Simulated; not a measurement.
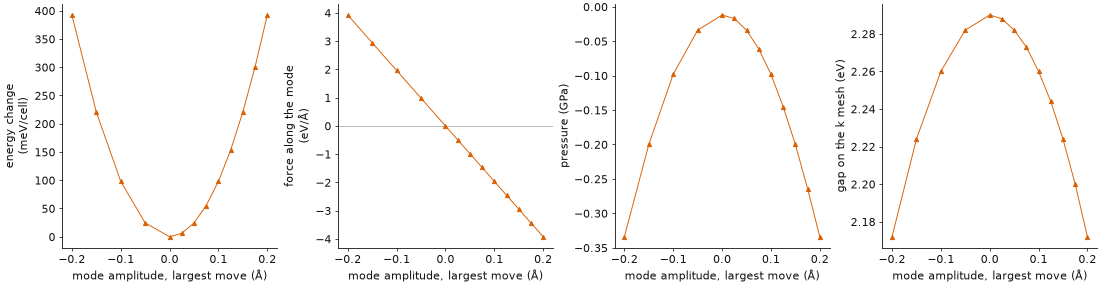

The figure shows the energy change, force along the mode, pressure and gap on the k mesh against mode amplitude for AlGa₃N₄, space group P-43m (No. 215).

Structure:
```
CELL_PARAMETERS angstrom
4.46763 0.00000 0.00000
0.00000 4.46763 0.00000
0.00000 0.00000 4.46763
ATOMIC_POSITIONS crystal
Al 0.00000 0.00000 0.00000
Ga 0.50000 0.50000 0.00000
Ga 0.50000 0.00000 0.50000
Ga 0.00000 0.50000 0.50000
N 0.75503 0.75503 0.24497
N 0.75503 0.24497 0.75503
N 0.24497 0.75503 0.75503
N 0.24497 0.24497 0.24497
```

Displacement pattern for amplitude 1 (x, y, z for each atom, in the order of the cell):
```
atom      x      y      z
 Al1   0.00   0.00   0.00
 Ga2   0.00  -0.71   0.00
 Ga3   0.00   0.00  -0.71
 Ga4   0.00   0.71   0.71
  N5   0.00  -0.22  -0.22
  N6   0.00  -0.22  -0.22
  N7   0.44   0.22   0.22
  N8  -0.44   0.22   0.22
```

Computed with an electronic-structure code: a normal mode of the cell frozen into a crystal at growing amplitude, by plane-wave density functional theory with PAW datasets, free energies less that of the undisturbed cell, pressure positive in compression; scalar-relativistic. Level: PBEsol, no spin polarisation.

- wave cutoff: 420 eV
- k mesh: 6×6×6
- occupations: Gaussian
- smearing width: 0.05 eV
- k shift: (0, 0, 0) (mesh steps)
- start: relaxed

The points at mode amplitude −0.15, −0.05, 0.1 and 0.2 follow from computed ones by symmetry.

### Does the undistorted structure sit at the bottom of the curve?

Yes: the energy rises on both sides of the starting structure, which is therefore a minimum along this path.

### Read off the course of the force along the mode.

It falls from 3.92 eV/Å at mode amplitude −0.200 Å to −3.92 eV/Å at 0.200 Å, and changes sign near 0.000 Å.

### Read off the course of the pressure.

It goes from −0.334 GPa at mode amplitude −0.200 Å to −0.334 GPa at 0.200 Å, not monotonically, with a high of −0.012 GPa at 0.000 Å.

Time and hardware: 9 of the runs behind this (PBEsol single point; inputs of 8 atoms) took 6.9 to 9.6 s of wall time each (median 7.1 s), on 2 threads of Arm Neoverse N1 or Arm Neoverse V2. Launch command: `dft run input.yaml --threads 2 --pin off --max-ram 5120MiB --backend cpu --events-out ev --progress --plain --runs-dir out`. The hosts were shared, and the program was a development build.
